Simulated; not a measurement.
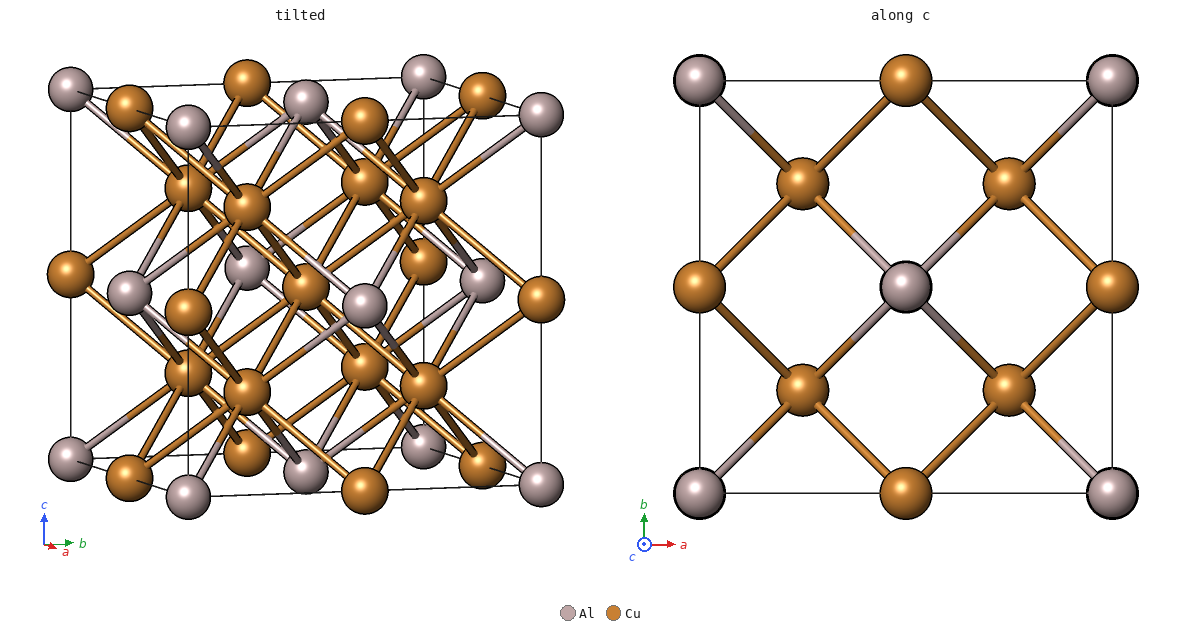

A ball-and-stick picture of a crystal structure, seen slightly off an axis and along the c axis. The conventional unit cell is outlined; an atom on or near a face, edge or corner is repeated at each equivalent position. Cell: a = 5.77 Å, b = 5.77 Å, c = 5.77 Å, α = 90.00°, β = 90.00°, γ = 90.00°.

The initial geometry was a structure listed in the Materials Project. Earlier steps of the study may have refined or changed the cell and positions. It was run through an electronic-structure code as a DFT input.

### Explain the picture.

The structure is one of AlCu$_{3}$. Its lattice is face-centred cubic, its space group Fm-3m (No. 225). Type of structure: D0₃ (BiF₃ or Fe₃Al type). Atoms per cell: 16 (4 Al, 12 Cu). Al bonds to eight Cu in a cubic arrangement at about 2.5 Å. Cu takes two kinds of site: 4b with eight Cu in a cubic arrangement at about 2.5 Å; 8c with four Al and four Cu in a cubic arrangement (about 2.5 Å to Al, 2.5 Å to Cu). Some metal-metal contacts may not be counted. The bonds build a three-dimensional framework.

Electronic-structure method: unnamed code, DFT PBEsol, scalar-relativistic, plane waves, PAW. Parameters: plane waves up to 420 eV, k-points about 0.16 Å⁻¹ apart, Gaussian smearing of 0.1 eV, no spin polarisation.

### How large a gap does the method give, if there is one?

No gap: in this calculation bands cross the Fermi level.

### How are the electrons shared out in a Bader analysis?

Al +1.59 e; Cu -0.71 to -0.18 e.

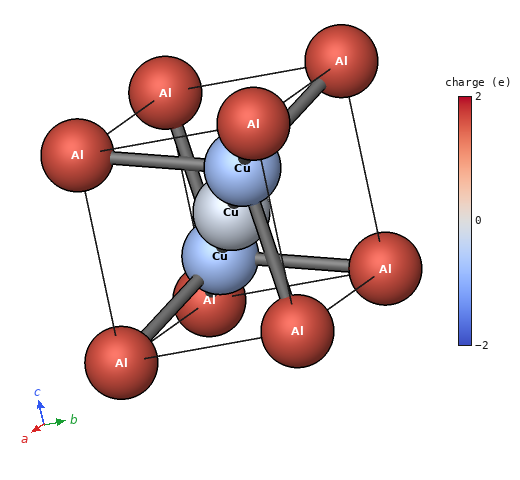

The atoms coloured by those charges. The run's cell of 4 atoms is drawn, so axes and origin can differ from the first picture.

### Is this the optimised geometry for these settings?

Yes. All forces vanish to within 0.01 eV/Å. The pressure is 0.0 GPa, close to zero.

Run time: a run of the PBEsol single point behind this (4 atoms in its input) needed 48 s (wall time) on one thread of Arm Neoverse V2, with a peak memory of 0.45 GiB. Launch command: `dft run input.yaml --threads 1 --pin off --max-ram 2560MiB --backend cpu --events-out ev --progress --plain --runs-dir out`. The host was shared, so the time is rough. The program was a development build.
